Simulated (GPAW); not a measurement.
## Electronic structure of ScS in real space

The calculation's input:

```
import spglib
from ase import Atoms
from ase.dft.bandgap import bandgap
from ase.io import read, write
from ase.units import Bohr, GPa
from gpaw import GPAW, PW
from gpaw.elf import elf_from_dft_calculation

atoms = read('ScS.cif')
cell, positions, numbers = spglib.find_primitive(
    (atoms.cell[:], atoms.get_scaled_positions(), atoms.numbers), symprec=1e-4)
atoms = Atoms(numbers, cell=cell, scaled_positions=positions, pbc=True)

calc = GPAW(mode=PW(600),
            xc='PBE',
            kpts={'size': (9, 9, 9), 'gamma': True},
            occupations={'name': 'fermi-dirac', 'width': 0.05},
            setups={'S': 'v3'},
            nbands=-11,
            convergence={'density': 1e-05, 'energy': 1e-05},
            maxiter=150,
            txt='gpaw.txt')
atoms.calc = calc
energy = atoms.get_potential_energy()
forces = atoms.get_forces()
stress = atoms.get_stress()
calc.write('gs.gpw')
write('result.traj', atoms)
print(f'Energy: {energy:.6f} eV')
print('Forces (eV/A):')
print(forces.round(4))
print('Stress (GPa):', (stress / GPa).round(3))
print('Fermi level:', round(calc.get_fermi_level(), 4), 'eV')
print(f'Gap: {bandgap(calc)[0]:.4f} eV, direct: {bandgap(calc, direct=True)[0]:.4f} eV')

# fields on the real-space grid
write('density.cube', atoms, data=calc.get_pseudo_density() * Bohr**3)
write('potential.cube', atoms, data=calc.get_electrostatic_potential())
write('elf.cube', atoms, data=elf_from_dft_calculation(calc).data)
```

Launched as:

```sh
OMP_NUM_THREADS=1 python run.py
```

Below, planes, directions and counts refer to the conventional cell (a = 5.17 Å, b = 5.17 Å, c = 5.17 Å, α = 90.00°, β = 90.00°, γ = 90.00°).

Space group Fm-3m; computed pressure about 3 GPa in this cell.

Theory: GPAW Kohn-Sham DFT of a periodic cell, PBE, GPAW PAW data sets (gpaw-data 1.2.1), newer versions (GPAW 26.7.0).

Core electrons are frozen (PAW), and the valence fields are smoothed inside the atomic spheres.

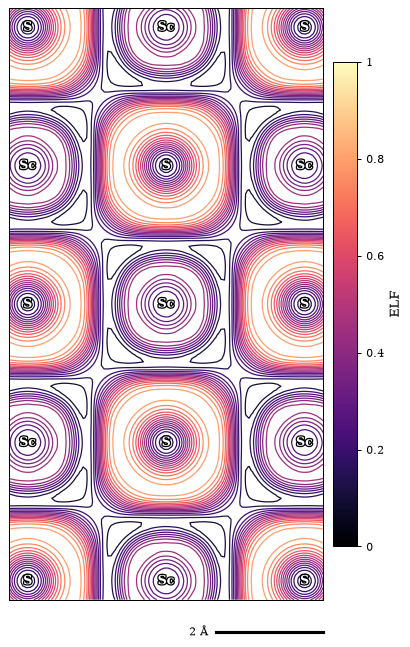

Figure 1. Electron localisation function on the (100) plane of the conventional cell.

Q: Describe what can be read from this map.

A: Atoms in the plane: Sc and S. Sc–S (2.58 Å): the ELF peaks at about 0.80 in the valence shell of S, 0.9 Å from its nucleus, and is about 0.30 at the midpoint. The features right at Sc lie inside the PAW spheres, where the map follows smoothed inner orbitals and isn't to be read closely.

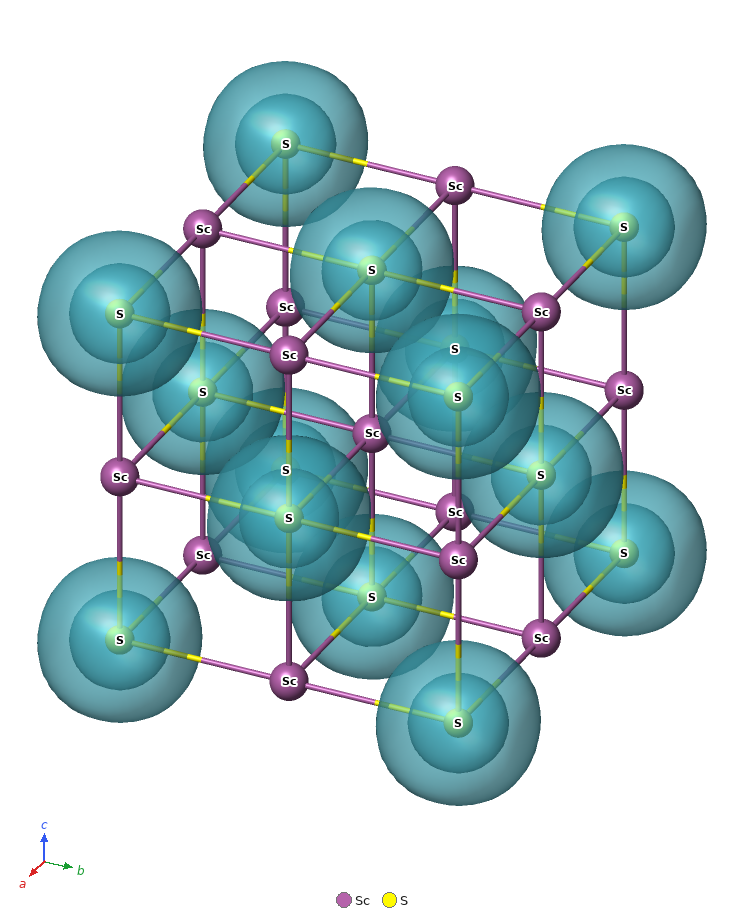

Figure 2. Isosurface of the electron localisation function at 0.75 (cyan), seen at an oblique angle. Only the valence region is drawn (cores and ρ < 0.01 e/Å³ removed). Sticks mark near contacts.

Q: Where are the electrons localised?

A: The surface consists of four regions wrapped around S (the valence shell of each), counted in one cell of 8 atoms. Regions shared between cells count once.

Time and hardware: the GPAW run behind this (2 atoms in its input) needed 18 s on one thread of Arm Neoverse V1. The host was shared with other jobs.
